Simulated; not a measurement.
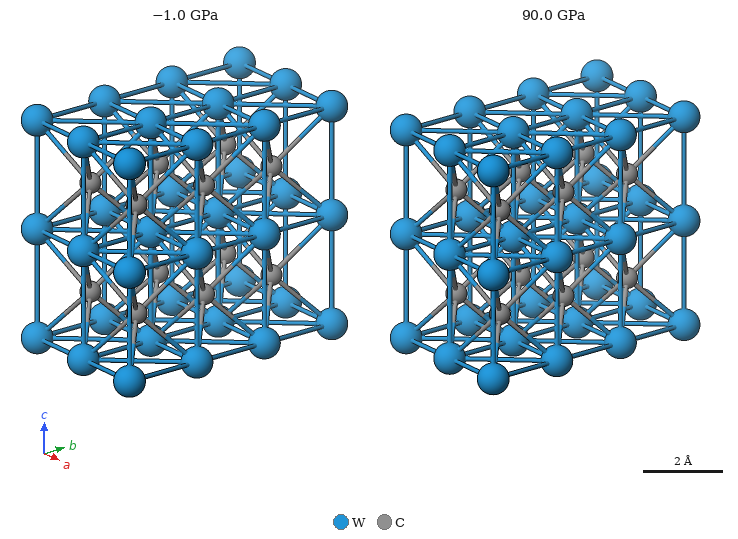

Solid WC (set up in P-6m2), relaxed (cell and atoms) at several target pressures. The picture shows the first and the last member. A ball-and-stick model of the cell of the calculation, repeated 2 × 3 × 2 with one cell outlined, seen slightly off an axis.

Computed with an electronic-structure code: DFT r2SCAN, scalar-relativistic, plane waves, PAW. (plane-wave cutoff 500 eV; k-point mesh 18 × 18 × 14 at −1.0 to 50.0, 18 × 18 × 16 at 90.0 GPa; occupations gaussian; smearing width 0.1 eV; no spin polarisation; cell and atoms relaxed; force threshold 0.008 eV/Å)

```tsv
pressure (GPa)	volume (Å³/atom)	a (Å)	c (Å)
−1.0	10.441	2.915	2.838
0.0	10.415	2.912	2.836
1.0	?	?	?
4.0	10.313	2.902	2.828
12.0	10.125	2.883	2.814
25.0	9.853	2.854	2.793
50.0	9.414	2.808	2.757
90.0	8.868	2.749	2.711
```

Question: Fill in the missing row.

Answer: Murnaghan's form V = V₀(1 + B′P/B₀)^(−1/B′), with V₀ = 10.415 Å³ from the row at zero pressure, fits the other rows with B₀ = 404 GPa and B′ = 3.86 (largest miss 0.001 Å³). At 1.0 GPa it gives 10.415 × (1 + 3.86 × 1.0/404)^(−1/3.86) = 10.389 Å³ per atom. The calculation gives 10.389 Å³/atom (a = 2.909 Å, c = 2.834 Å). The estimate is right to the digits shown. From the first member to the last: W–W 2.915 → 2.749 Å, W–W 2.838 → 2.711 Å, C–W 2.201 → 2.087 Å.

The whole series:

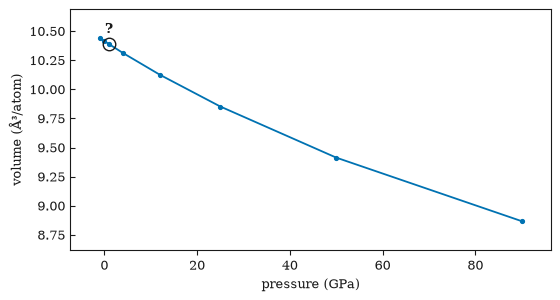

Timing: 8 of the runs behind this (inputs of 2 atoms) took 71 s to 1.9 min of wall time each (median 84 s), on one thread of Intel Xeon Platinum 8259CL (Skylake/Cascade Lake). Among them: r2SCAN cell relaxation, 85 s. Launch command: `dft run input.yaml --threads 1 --pin off --max-ram 2560MiB --backend cpu --events-out ev --progress --plain --runs-dir out`. The hosts were shared with other jobs. The program was a development build.
